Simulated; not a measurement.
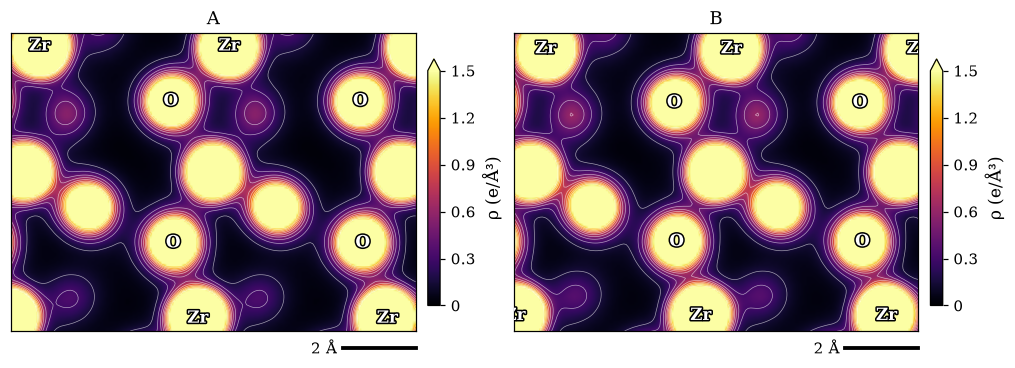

ZrO2. The valence pseudo-density of two cells that differ in size, on the (011) plane of each (indices in the axes of the calculation cell), at one length scale and on one colour scale; one has 11.3 and the other 12.0 Å³ an atom.

The calculation used Kohn-Sham DFT of a periodic cell, r2SCAN with rVV10, built-in PAW.

In a PAW calculation such maps are meaningful between the atoms, not at the nuclei.

The larger cell:

```
CELL_PARAMETERS angstrom
5.18280 0.00000 0.00000
0.00000 5.23675 0.00000
-0.85338 0.00000 5.28996
ATOMIC_POSITIONS crystal
Zr 0.27620 0.46030 0.70900
Zr 0.72380 0.96030 0.79100
Zr 0.72380 0.53970 0.29100
Zr 0.27620 0.03970 0.20900
O 0.06940 0.16850 0.84630
O 0.93060 0.66850 0.65370
O 0.93060 0.83150 0.15370
O 0.06940 0.33150 0.34630
O 0.44900 0.74410 0.97920
O 0.55100 0.24410 0.52080
O 0.55100 0.25590 0.02080
O 0.44900 0.75590 0.47920
```

The smaller cell: a = 5.079 Å, b = 5.132 Å, c = 5.251 Å, α = 90.00°, β = 99.16°, γ = 90.00°.

**Which panel shows the smaller cell, and what does the compression change?**

Panel B is the smaller cell, by 6 % in volume. From the larger cell to the smaller, one Zr–O contact goes from 2.17 to 2.12 Å, and the density at its midpoint from 0.57 to 0.63 e/Å³; the pressure goes from −4.7 to 11 GPa; the Kohn–Sham gap goes from 4.1 eV to 4.3 eV.

Of two timed runs behind this (inputs of 12 atoms), the shorter took 29 s of wall time and the longer 31 s, on 2 threads of Arm Neoverse V2. Launch command: `dft run input.yaml --threads 2 --pin off --max-ram 5120MiB --backend cpu --events-out ev --progress --plain --runs-dir out`. The hosts were shared with other jobs. The program was a development build.
